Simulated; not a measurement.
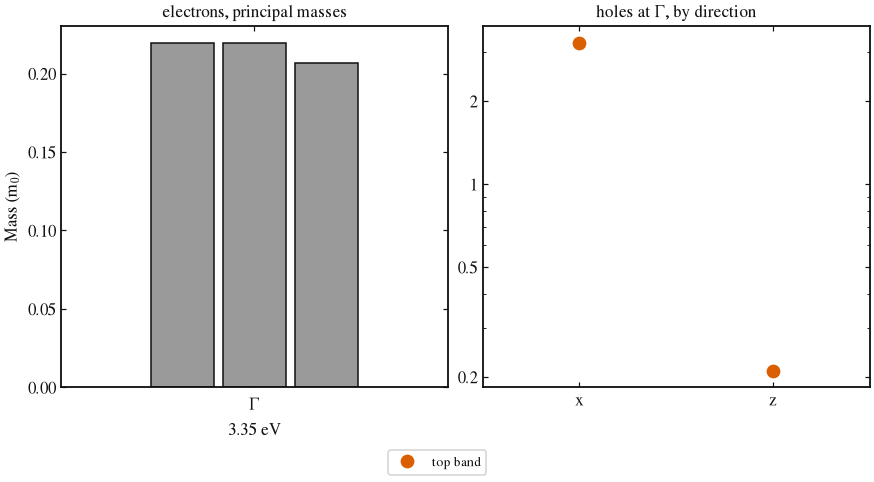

Effective masses at the band extrema of wurtzite MgSe, space group P6_3mc, 4 atoms in the cell, in a cell relaxed beforehand (a = 4.222 Å, c = 6.814 Å (hexagonal axes)), in units of the free-electron mass, from finite differences of the levels. Left, the three principal masses of each conduction valley, with its energy above the valence top; right, the masses of the band at the valence top.

Level of theory: r2SCAN, built-in PAW set, no spin polarisation, no spin-orbit coupling, 6×6×4 k mesh, 500 eV cutoff, fixed occupations.

What are the masses of the lowest valley?

Answer. It lies at Γ, 3.35 eV above the valence top, with one mass of 0.207 and two of 0.219. Its 1 equivalent valley gives a density-of-states mass N^(2/3) (m1 m2 m3)^(1/3) = 0.215.

How do the hole masses depend on direction?

Answer. Along x (in the plane) 3.26; along z (along c) 0.21.

Not shown: two further valence bands at Γ, 0.070 eV under the top. Spin-orbit coupling would mix bands so close.

Spin-orbit coupling is left out, which matters for Se. The PAW data sets were made with another functional. LDA, GGA and most meta-GGA functionals understate gaps. The usual form of MgSe is rocksalt. An understated gap makes light masses too light.

The run behind this (4 atoms in its input) took 12 s of wall time on one thread of Intel Xeon 6975P-C (Granite Rapids), with a peak memory of 0.55 GiB. The command was `dft run input.yaml --threads 1 --pin off --max-ram 3072MiB --backend cpu --events-out ev --progress --plain --runs-dir out`. The host was shared, and the program was a development build.
